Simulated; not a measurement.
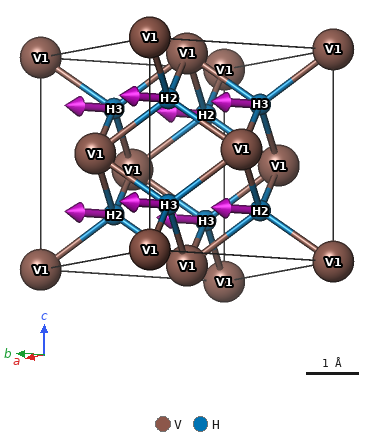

Lattice vibrations of solid VH2 relaxed at 3 GPa, space group Fm-3m (No. 225), at the zone centre. The optical levels lie at 1254 (×3), 1426 (×3) cm⁻¹. One mode is drawn. The purple arrows give the relative displacements of the atoms. Style: ball-and-stick. Shown: the conventional cell (4 times the calculation's cell), from a free direction. Lengths and directions refer to the drawn axes.

Computed with an electronic-structure code, DFT LDA, scalar-relativistic, plane waves, PAW. (plane-wave cutoff 420 eV; k-point mesh 18 × 18 × 18; occupations fermi dirac; smearing width 0.15 eV; target pressure 3 GPa; no spin polarisation)

The frequencies depend somewhat on the k-mesh and the smearing.

To which level does it belong?

Answer. The level at 1254 cm⁻¹. This is the T₁u mode (triply degenerate; one member of the set is drawn), the lowest optical level, infrared-active by symmetry. The V atoms hardly move; the H sublattice moves as a whole against them, along b; the kinetic energy is shared as H 96 %, V 4 %. The crystal is a metal, so free carriers screen the infrared response.

Cost: the LDA phonon run behind this took 30 s of wall time on one thread of Arm Neoverse V1, with a peak memory of 0.59 GiB. Command: `dft run input.yaml --threads 1 --pin off --max-ram 3072MiB --backend cpu --events-out ev --progress --plain --runs-dir out`. The host was shared, and the program was a development build.
